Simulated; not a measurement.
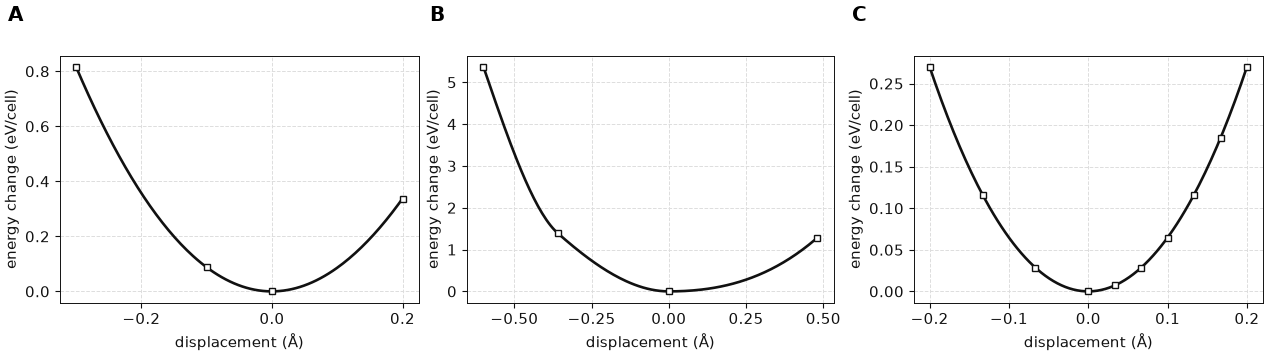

Each panel shows the energy change against displacement for one of these solids: MoP₄, C2/c (No. 15), 15.9 Å³/atom, direction [-0.31427, -0.43832, 0.84208], moved atom 7; Ta₂N, P-31m (No. 162), 13.1 Å³/atom, direction [0.0, 1.0, 0.0], moved atom 7; Ti₄O₅, I4/m (No. 87), 9.8 Å³/atom, direction [0.0, 0.0, 1.0], moved atom 5.

Method: one atom of a crystal moved along a line, all else fixed, by plane-wave density functional theory with PAW datasets, free energies less that of the undisturbed cell, pressure positive in compression; scalar-relativistic. Level: PBEsol, no spin polarisation.

Q: Which panel belongs to which solid?

A: A is Ta₂N (energy change from 0.0000 eV/cell to 0.8164 eV/cell); B is MoP₄ (energy change from 0.00 eV/cell to 5.37 eV/cell); C is Ti₄O₅ (energy change from 0.0000 eV/cell to 0.2702 eV/cell).

For Ta₂N, limits of the calculation: no spin polarisation, a magnetic state may lie lower.

For Ti₄O₅, limits of the calculation: no spin polarisation, a magnetic state may lie lower.

Time and hardware: 15 of the runs behind this (PBEsol single point; inputs of 9 to 10 atoms) took 9.7 to 86 s of wall time each (median 55 s), on 2 threads of various AMD EPYC and Intel Xeon processors. The hosts were shared, and the program was a development build.
